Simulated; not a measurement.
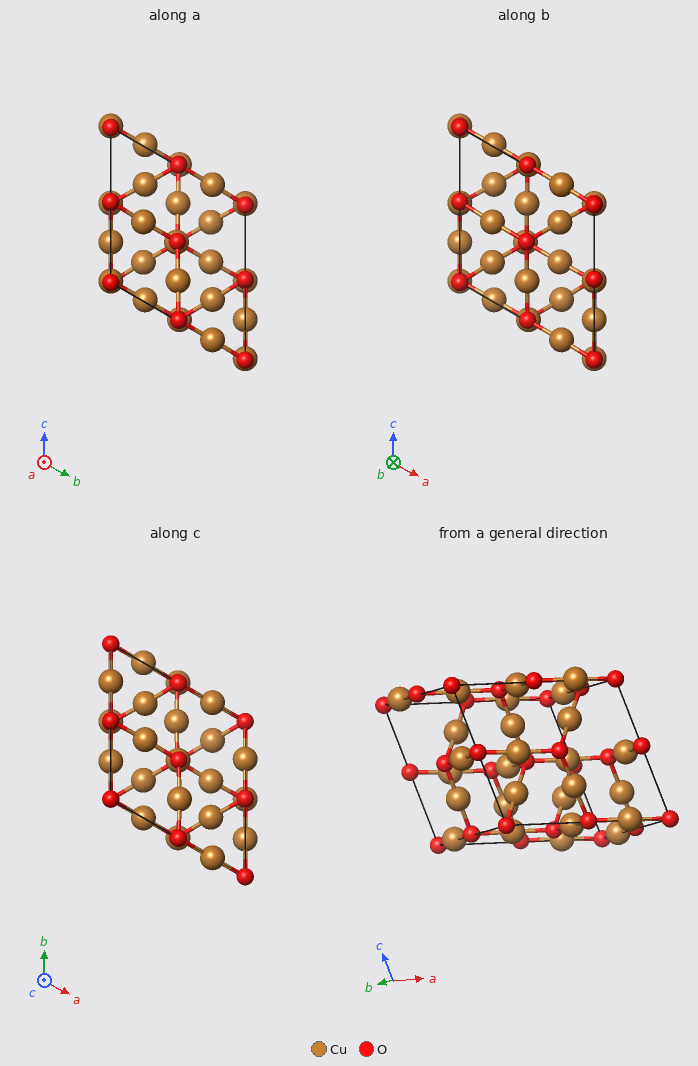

We look at a ball-and-stick model of the crystal along the a axis, along the b axis, along the c axis and from a general direction. The wireframe shows the simulation cell.

The composition is Cu₁₅O₈.

> What is the coordination of Cu?

Two O in a linear arrangement.

> What extended units do the bonds make?

The bonds build a three-dimensional framework.

The model was built from a structure listed in the Materials Project, repeated into a supercell with a point defect put in. The atoms were relaxed in a fixed cell with DFT PBE, scalar-relativistic, plane waves, PAW.

Time and hardware: the PBE relaxation behind this took 9.1 min of wall time on 4 threads of Intel Xeon at 2.7 GHz. Shared host; development build.
